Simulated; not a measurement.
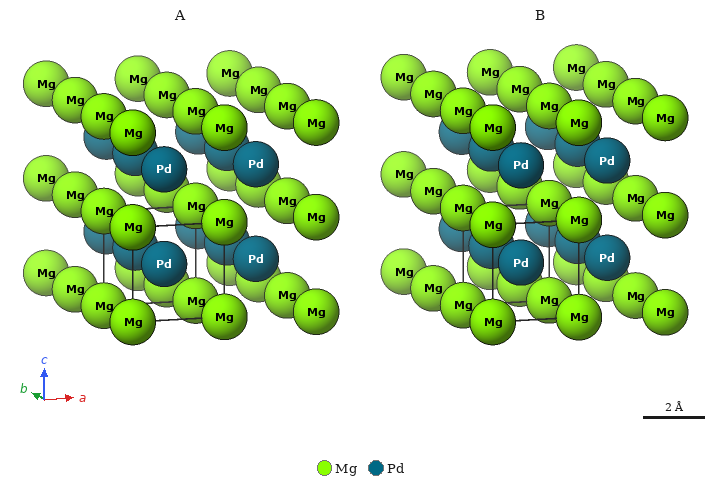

Two geometries of solid MgPd (set up in Pm-3m): one is the relaxed structure, the other was perturbed away from it. The picture is a spheres-only view of the cell of the calculation, repeated 2 × 3 × 2 with one cell outlined, seen slightly off an axis.

Method: DFT PBE, scalar-relativistic, plane waves, PAW. Set-up: plane-wave cutoff 420 eV; k-point mesh 14 × 14 × 14; occupations gaussian; smearing width 0.1 eV; no spin polarisation.

> Which is the distorted one, and what does the distortion cost?

Structure B is the perturbed one. Uniaxial strain along a, −6.0 %, is applied. The b and c axes and the atoms are relaxed. The drawn cell changes as follows: a 3.186 → 2.995 Å (−6.0 %), b = c 3.186 → 3.274 Å (+2.8 %); the volume changes by −0.8 %. The atoms keep their places relative to the cell (all moves are under 0.005 Å). Some distances before and after: Mg–Mg 3.186 → 2.995 to 3.274 Å, Pd–Pd 3.186 → 2.995 to 3.274 Å. The space group (tolerance 0.01 Å) goes from Pm-3m (No. 221) to P4/mmm (No. 123). The energy rises by 4.1 meV per atom. The pressure goes from 0.0 to 1.0 GPa. The principal stresses (compression positive) are 3.0 GPa along a and none across it.

Wall time of the runs with 2 atoms in the input, where recorded: PBE single point, 3.7 s; PBE cell relaxation, 58 s. They ran on one thread (processor not recorded). Launch command of the longer: `dft run input.yaml --threads 1 --pin off --max-ram 1331MiB --backend cpu --events-out ev --progress --plain --runs-dir out`. Each time covers all that its run computed. The program was a development build.
